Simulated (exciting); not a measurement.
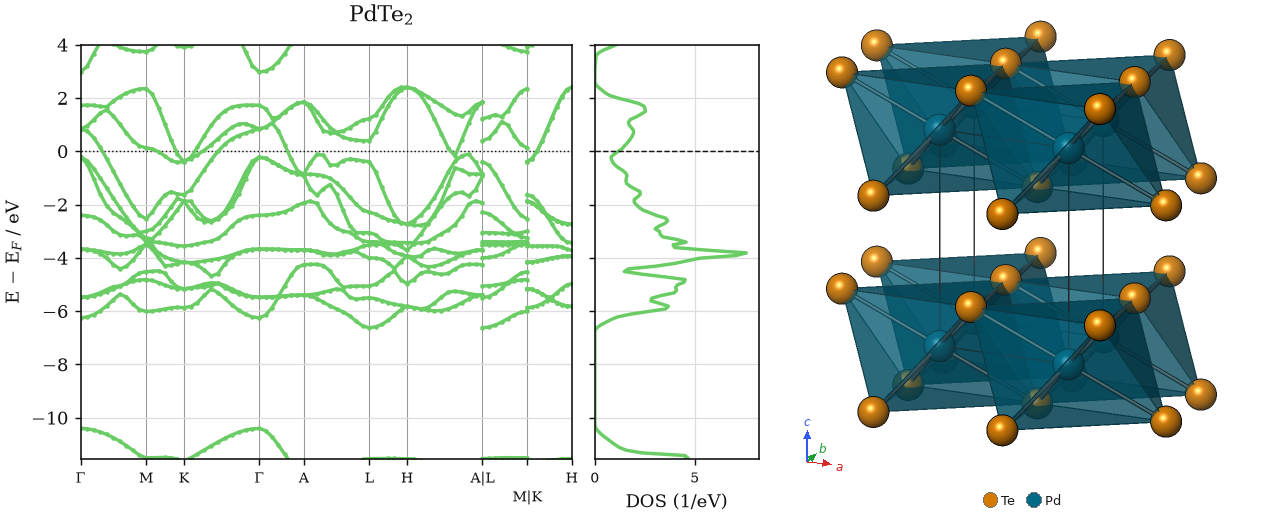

Band structure and density of states, beside the structure. Energies are counted from the Fermi level.

System: CdI2-type PdTe$_{2}$, space group P-3m1 (No. 164), 3 atoms in the cell; a = 4.037 Å, c = 5.126 Å (hexagonal axes).

Computed with exciting: LDA, all-electron LAPW+lo, shipped species files, valence relativity iora*, no spin polarisation, no spin-orbit coupling, 8×8×5 k mesh, Fermi-Dirac smearing of 0.05 eV.

### Does this material conduct, going by its bands?

A metal: bands cross the Fermi level along this path.

### What is the density of states at the Fermi level?

The density of states at the Fermi level is about 1.2 per eV and cell (mean within 0.25 eV), or 0.38 per atom.

### Which levels at Γ lie nearest to the Fermi level?

At Γ the nearest levels lie 0.22 eV below and 0.84 eV above the Fermi level.

The cell's inner coordinates are idealised or old. Spin-orbit coupling is left out, which matters for Te. Bands are joined in order of energy, so crossings between the computed points show as kinks or gaps.

Cost: the LDA band structure behind this (3 atoms in its input) needed 4.6 min of wall time on one thread of Intel Xeon Platinum 8375C (Ice Lake). Launch command: `OMP_NUM_THREADS=1 exciting_smp`. The host was shared, so the time is rough.
